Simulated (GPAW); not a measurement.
System: BaTaO₃, space group Pm-3m (No. 221).

Structure:
```cif
data_structure
_symmetry_space_group_name_H-M 'P 1'
_symmetry_Int_Tables_number 1
_cell_length_a 4.1308
_cell_length_b 4.1308
_cell_length_c 4.1308
_cell_angle_alpha 90.000
_cell_angle_beta 90.000
_cell_angle_gamma 90.000
_cell_volume 70.49
loop_
_atom_site_label
_atom_site_type_symbol
_atom_site_fract_x
_atom_site_fract_y
_atom_site_fract_z
_atom_site_occupancy
Ta1 Ta 0.50000 0.50000 0.50000 1
Ba1 Ba 0.00000 0.00000 0.00000 1
O1 O 0.50000 0.50000 0.00000 1
O2 O 0.50000 0.00000 0.50000 1
O3 O 0.00000 0.50000 0.50000 1
```

Computed with GPAW 26.7.0: PAW DFT in plane waves, on a grid or in atomic orbitals, no spin polarisation; energies at scaled volumes of the given cell, shape and fractions fixed, counted from the fit's minimum, third-order Birch-Murnaghan fit. Level: PBEsol.

- k mesh: 7×7×7
- occupations: Fermi–Dirac
- smearing width: 0.05 eV
- potentials: PAW data sets made by gpaw setup for the functional
- wave cutoff: 800 eV
- program settings: basis pw

Predict the energy and pressure against volume. The volume takes the values 13.25, 13.53, 13.82, 14.10, 14.38, 14.66, 14.94 Å³/atom.

A third-order Birch–Murnaghan fit gives V0 = 13.56 Å³/atom, B0 = 195 GPa and B′ = 4.6. The energy is 4.58 meV/atom at volume 13.25 Å³/atom and 71.19 meV/atom at 14.94 Å³/atom; the lowest computed point is at volume 13.53 Å³/atom (0.04 meV/atom). The pressure falls from 4.65 GPa at volume 13.25 Å³/atom to −15.23 GPa at 14.94 Å³/atom, and changes sign near 13.56 Å³/atom.

```json
{"volume (Å³/atom)": "13.25", "energy (meV/atom)": "4.58", "pressure (GPa)": "4.65"}
{"volume (Å³/atom)": "13.53", "energy (meV/atom)": "0.04", "pressure (GPa)": "0.31"}
{"volume (Å³/atom)": "13.82", "energy (meV/atom)": "2.74", "pressure (GPa)": "-3.55"}
{"volume (Å³/atom)": "14.10", "energy (meV/atom)": "11.87", "pressure (GPa)": "-7.00"}
{"volume (Å³/atom)": "14.38", "energy (meV/atom)": "26.74", "pressure (GPa)": "-10.06"}
{"volume (Å³/atom)": "14.66", "energy (meV/atom)": "46.70", "pressure (GPa)": "-12.80"}
{"volume (Å³/atom)": "14.94", "energy (meV/atom)": "71.19", "pressure (GPa)": "-15.23"}
```

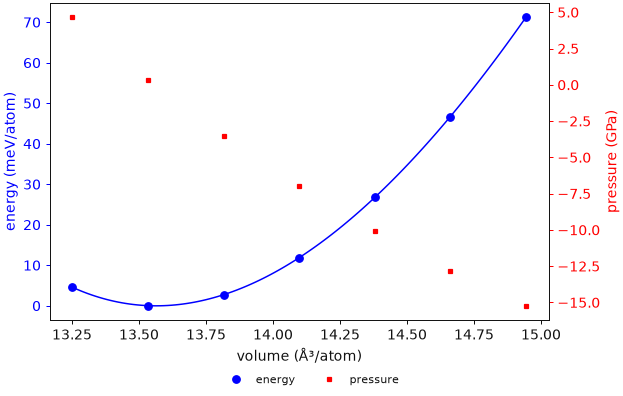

The PBEsol equation of state behind this (5 atoms in its input) took 4.9 min (wall time) on one thread of Arm Neoverse V2. The host was shared, so the time is rough.
